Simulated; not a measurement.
# P: a changed input and its effect

System: P (2 atoms in the cell).
Method of the first run: DFT PBEsol, scalar-relativistic, plane waves, PAW, no spin polarisation.

The structure derives from a Materials Project entry. Text and figures count atoms from 1; the logs count them from 0 in places.

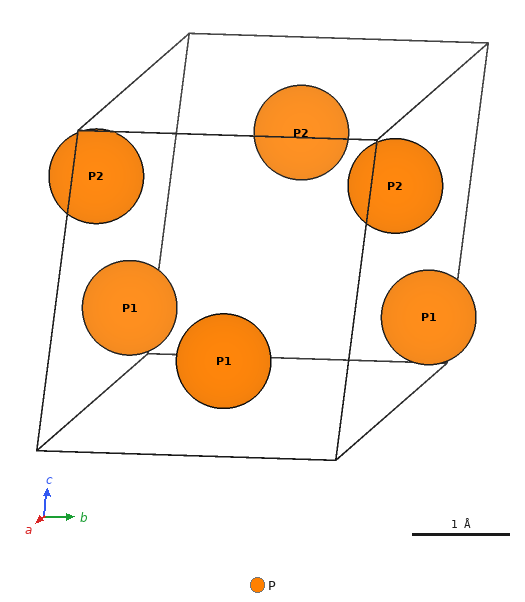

**Figure 1.** The structure as given in the input (ball-and-stick view of the cell 2 times as large as that of the calculation, set on its symmetry axes, seen slightly off an axis; atoms are numbered from 1 in the order of the input).

### Input file, the first run
```yaml
crystal:
  lattice:
    - [-1.5786694081, 2.4423264115, 1.8924178892]
    - [1.5786694081, -2.4202421551, 1.8625377285]
    - [1.5786694081, 2.4202421551, -1.8625377285]
  atoms:
    - { symbol: P, position: [0.7826451194, 0.0273746377, 0.7552704817] }
    - { symbol: P, position: [0.2173548806, 0.9726253623, 0.2447295183] }
basis:
  ecutwfc: 420
kpoints:
  mp_grid: { grid: [16, 16, 16] }
hamiltonian:
  xc: pbesol
scf:
  occupations: { method: gaussian, width: 0.1 }
output:
  forces: true
  stress: true
  eigenvalues: true
```

Launched with:
```bash
dft run input.yaml --threads 1 --pin off --max-ram 1331MiB --backend cpu --events-out ev --progress --plain --runs-dir out
```

Hardware: 1 thread of an Arm (aarch64) CPU, shared host.

### Output, shortened to warnings, some set-up lines, iterations and results (the first run)
```
Basis set: ecut = 420 eV, 567 PW (Γ), exchange–correlation on 48×48×48 points (8 copies of the dense FFT grid, shifted against one another)
Symmetry: 4 space group operations
k-points: 1098 of 4096
Initial density: superposition of atomic densities (neutral atoms: chi_scale 0, normalization atom), corrected by the library's trained network
[...]
SCF iter   1: F=—  HF=-1480.013670 eV  |F-HF|=—  |Δ(HF+E_count)|=         —  Δρ=2.42e-3  dr2=8.74e-4  ethr=1.77e-3  ⟨swp⟩=6.1  Hψ=83371  notcnv=0
SCF iter   2: F=—  HF=-1480.013463 eV  |F-HF|=—  |Δ(HF+E_count)|=   2.06e-4  Δρ=1.47e-3  dr2=3.48e-4  ethr=8.74e-6  ⟨swp⟩=2.0  Hψ=22296  notcnv=0
SCF iter   3: F=—  HF=-1480.013478 eV  |F-HF|=—  |Δ(HF+E_count)|=   1.45e-5  Δρ=3.73e-4  dr2=5.78e-5  ethr=3.48e-6  ⟨swp⟩=2.6  Hψ=15317  notcnv=0
SCF iter   4: F=—  HF=-1480.013457 eV  |F-HF|=—  |Δ(HF+E_count)|=   2.13e-5  Δρ=1.37e-4  dr2=5.92e-6  ethr=5.78e-7  ⟨swp⟩=2.1  Hψ=13753  notcnv=0
SCF iter   5: F=—  HF=-1480.013455 eV  |F-HF|=—  |Δ(HF+E_count)|=   1.41e-6  Δρ=3.95e-5  dr2=5.97e-7  ethr=5.92e-8  ⟨swp⟩=2.1  Hψ=14213  notcnv=0
SCF iter   6: F=-1480.013455 eV  HF=-1480.013455 eV  |F-HF|=5.29e-8  |Δ(HF+E_count)|=   1.85e-7  Δρ=1.48e-5  dr2=7.52e-8  ethr=1.00e-9  ⟨swp⟩=6.3  Hψ=52509  notcnv=0
SCF 1 converged in 6 iterations: F = -1480.013455 eV  dr2 = 7.52e-8
SCF converged after 6 iterations
Free energy (F): -1480.013455 eV
Harris-Foulkes:  -1480.013455 eV  (|F-HF|=5.29e-8)
Internal energy: -1480.010890 eV  (E = F + TS)
E sigma→0 (E₀):  -1480.012173 eV
Entropy (-TS):   -0.002565 eV (-1.282 meV/atom)
Fermi energy:    11.243545 eV
--- Per-component energies (eV) ---
  E_band       = 43.246711
  E_kinetic    = 143.900807
  E_local      = -52.113347  (includes V_loc(G=0)·N_el)
  E_nonlocal   = 67.365168
  E_hartree    = 11.597067
  E_xc         = -123.887375
  E_vxc        = -123.940644  (∫ρ·V_xc dr)
  E_paw        = -1108.068625  (= ΣΔE_a)
  E_vpaw       = -15.158937  (= ΣTr[D̂ρ^β])
  E_aug_tail   = 0.000007  (compensation charges beyond the density's cutoff)
  E_ewald      = -418.896784
  E_core_change = 0.092192  (= ΣΔE_core)
  E_smearing   = -0.002565  (= −TS)
  E_closure    = -0.000000  (closes the sum)
  Σ components = -1480.013455   (vs F -1480.013455, Δ=0.00e0)
--- Forces (eV/Å), atoms counted from 1 ---
  atom   1  P     -0.00000000     0.11847239     0.36179500
  atom   2  P      0.00000000    -0.11847239    -0.36179500
  max |Σ_I F_I| component: 0.00e0 eV/Å
--- Stress (GPa, compression-positive) ---
       11.914648      -0.000000       0.000000
       -0.000000       1.305036       0.106969
        0.000000       0.106971      -5.923846
  P = ⅓ Tr σ = 2.4319 GPa (24.319 kbar)
```

For the second run the input was changed thus:
```diff
-    - [-1.5786694081, 2.4423264115, 1.8924178892]
-    - [1.5786694081, -2.4202421551, 1.8625377285]
-    - [1.5786694081, 2.4202421551, -1.8625377285]
+    - [-1.7019128299, 2.5306333023, 1.8703766422]
+    - [1.7019128299, -2.5306333023, 1.8703766422]
+    - [1.7019128299, 2.5306333023, -1.8703766422]
-    - { symbol: P, position: [0.7826451194, 0.0273746377, 0.7552704817] }
-    - { symbol: P, position: [0.2173548806, 0.9726253623, 0.2447295183] }
+    - { symbol: P, position: [0.80330911, 0.05330911, 0.75] }
+    - { symbol: P, position: [0.19669089, 0.94669089, 0.25] }
-  xc: pbesol
+  xc: lda
```

Predict how the results change.

The total energies belong to different methods, so their difference says nothing on which is more stable or more accurate. The pressure goes from 2.43 to −3.83 GPa. The largest force goes from 0.381 to 0.185 eV/Å. The volume per atom goes from 14.41 to 16.11 Å³. The functional changes from PBEsol to LDA. The number of SCF iterations is the same. The irreducible k-points go from 1098 to 621. The plane waves at Γ go from 567 to 619.

### Output, shortened to warnings, some set-up lines, iterations and results (the second run)
```
Basis set: ecut = 420 eV, 619 PW (Γ)
Symmetry: 8 space group operations
k-points: 621 of 4096
Initial density: superposition of atomic densities (neutral atoms: chi_scale 0, normalization atom), corrected by the library's trained network
[...]
SCF iter   1: F=—  HF=-1451.958799 eV  |F-HF|=—  |Δ(HF+E_count)|=         —  Δρ=5.11e-3  dr2=6.44e-3  ethr=1.77e-3  ⟨swp⟩=6.3  Hψ=49185  notcnv=0
SCF iter   2: F=—  HF=-1451.956534 eV  |F-HF|=—  |Δ(HF+E_count)|=   2.26e-3  Δρ=2.84e-3  dr2=2.17e-3  ethr=6.44e-5  ⟨swp⟩=1.9  Hψ=12294  notcnv=0
SCF iter   3: F=—  HF=-1451.955705 eV  |F-HF|=—  |Δ(HF+E_count)|=   8.29e-4  Δρ=5.23e-4  dr2=1.27e-4  ethr=2.17e-5  ⟨swp⟩=2.3  Hψ=8708  notcnv=0
SCF iter   4: F=—  HF=-1451.955652 eV  |F-HF|=—  |Δ(HF+E_count)|=   5.28e-5  Δρ=1.36e-4  dr2=4.37e-6  ethr=1.27e-6  ⟨swp⟩=2.5  Hψ=8485  notcnv=0
SCF iter   5: F=—  HF=-1451.955648 eV  |F-HF|=—  |Δ(HF+E_count)|=   4.42e-6  Δρ=3.82e-5  dr2=6.68e-7  ethr=4.37e-8  ⟨swp⟩=2.0  Hψ=8601  notcnv=0
SCF iter   6: F=-1451.955648 eV  HF=-1451.955648 eV  |F-HF|=3.34e-8  |Δ(HF+E_count)|=   2.56e-7  Δρ=1.08e-5  dr2=4.59e-8  ethr=1.00e-9  ⟨swp⟩=5.5  Hψ=35036  notcnv=0
SCF 1 converged in 6 iterations: F = -1451.955648 eV  dr2 = 4.59e-8
SCF converged after 6 iterations
Free energy (F): -1451.955648 eV
Harris-Foulkes:  -1451.955648 eV  (|F-HF|=3.34e-8)
Internal energy: -1451.954873 eV  (E = F + TS)
E sigma→0 (E₀):  -1451.955261 eV
Entropy (-TS):   -0.000774 eV (-0.387 meV/atom)
Fermi energy:    9.796024 eV
--- Per-component energies (eV) ---
  E_band       = 28.256792
  E_kinetic    = 141.221179
  E_local      = -76.796689  (includes V_loc(G=0)·N_el)
  E_nonlocal   = 70.024944
  E_hartree    = 16.308653
  E_xc         = -122.746368
  E_vxc        = -122.316432  (∫ρ·V_xc dr)
  E_paw        = -1079.926242  (= ΣΔE_a)
  E_vpaw       = -16.492799  (= ΣTr[D̂ρ^β])
  E_aug_tail   = 0.000007  (compensation charges beyond the density's cutoff)
  E_ewald      = -400.275060
  E_core_change = 0.234703  (= ΣΔE_core)
  E_smearing   = -0.000774  (= −TS)
  E_closure    = 0.000000  (closes the sum)
  Σ components = -1451.955648   (vs F -1451.955648, Δ=0.00e0)
--- Forces (eV/Å), atoms counted from 1 ---
  atom   1  P      0.00000000    -0.00000000    -0.18544032
  atom   2  P     -0.00000000     0.00000000     0.18544032
  max |Σ_I F_I| component: 2.78e-17 eV/Å
--- Stress (GPa, compression-positive) ---
       -3.507445       0.000000       0.000000
        0.000000      -4.354506      -0.000000
        0.000000      -0.000000      -3.614374
  P = ⅓ Tr σ = -3.8254 GPa (-38.254 kbar)
```

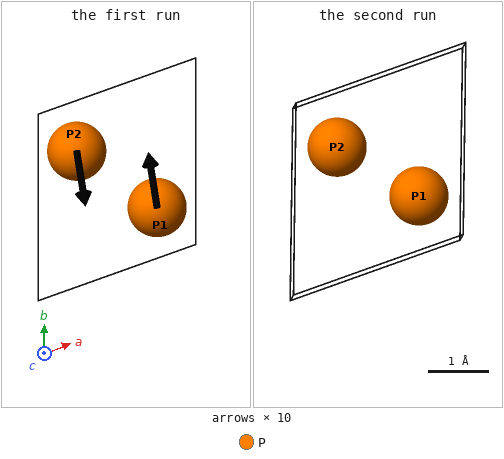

**Figure 2.** The two input geometries at one scale (ball-and-stick view of the reduced cell, along the c axis). The black arrows on the first give the shifts of the atoms relative to the cell, with their mean removed, magnified 10 times. The largest moves relative to the cell, 0.10 Å, are those of P1 and P2. (The mean shift of all atoms is removed.) The drawn cell changes as follows: a 3.157 → 3.404 Å (+7.8 %), b 3.438 → 3.578 Å (+4.1 %), c 3.470 → 3.578 Å (+3.1 %), α 65.9° → 63.0°, β 62.9° → 61.6°, γ 62.7° → 61.6°; the volume changes by +11.8 %. Among the contacts that change: P1–P2 2.386 → 2.562 Å.

### The two runs side by side

| quantity | the first run | the second run |
| --- | --- | --- |
| outcome | converged | converged |
| free energy per atom (eV) | −740.0067 | −725.9778 |
| energy per atom, smearing taken to zero (eV) | −740.0061 | −725.9776 |
| gap on the mesh (eV) | 0.00 | 0.00 |
| pressure (GPa) | 2.43 | −3.83 |
| volume per atom (Å³) | 14.41 | 16.11 |
| largest force (eV/Å) | 0.381 | 0.185 |
| SCF iterations | 6 | 6 |
| irreducible k-points | 1098 | 621 |
| plane waves at Γ | 567 | 619 |
| wall time (shared host) | 18 s | 14 s |
